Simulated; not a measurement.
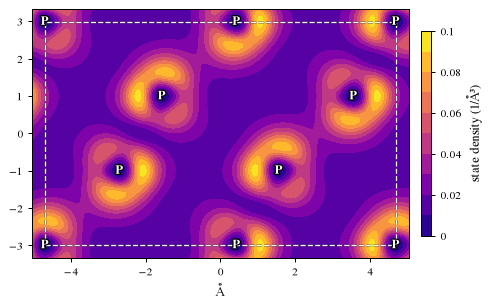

*P. Density of the Kohn–Sham states from −0.25 to +0.25 eV about the Fermi level (the states at the Fermi level), scaled to one electron a cell: a map on the (110) plane of the conventional cell.*

Space group R-3m; not relaxed (largest force 0.3 eV/Å). The cell comes from a database of computed structures, not from a measurement.

These are results of an electronic-structure code, DFT PBEsol, scalar-relativistic, plane waves, PAW, not measurements.

In a PAW calculation such maps are meaningful between the atoms, not at the nuclei.

Input file:

```
crystal:
  lattice:
    - [-1.725725178, 2.9890436882, 0.0]
    - [-3.451450356, 0.0, 0.0]
    - [-1.725725178, 0.9963478961, 3.1296800121]
  atoms:
    - { symbol: P, position: [0.77291975, 0.77291975, 0.68124075] }
    - { symbol: P, position: [0.22708025, 0.22708025, 0.31875925] }
basis:
  ecutwfc: 500
  fft_grid_basis: typed
kpoints:
  mp_grid: { grid: [12, 12, 12] }
hamiltonian:
  xc: pbesol
  pseudopotentials: { kind: paw }
scf:
  occupations: { method: gaussian, width: 0.05 }
  n_extra_bands: 6
output:
  forces: true
  stress: false
  eigenvalues: true
  bader: false
  write_density: false
  volumetric_format: npy
  band_densities:
    - { e_range: [-0.25, 0.25] }
    - { e_range: [-1.2, 0.0] }
    - { e_range: [0.0, 1.2] }
    - { e_range: [-16.55, -11.02] }
    - { e_range: [-11.02, -5.51] }
  dos:
    e_range: [-30, 8]
    de: 0.02
    method: { smearing: { sigma: 0.03, scheme: gaussian } }
    projected: { site_lists: { P: [P] } }
checkpoint:
  read: start.run
  write: ck
  compress: false
  write_wavefunctions: false
  write_every: 100000
```

Run with:

```sh
dft run input.yaml --threads 1 --pin off --max-ram 2560MiB --backend cpu --events-out ev --progress --plain --runs-dir out
```

The picture shows the conventional cell (a = 3.45 Å, b = 3.45 Å, c = 9.39 Å, α = 90.00°, β = 90.00°, γ = 120.00°).

Which atoms and orbitals make up these states?

Löwdin projections on the PAW files' atomic orbitals give P 3p (75 %) and P 3s (25 %).

Cost of the run: 9.3 s on 1 thread of Arm Neoverse N1 (shared host), peak memory 0.34 GiB.
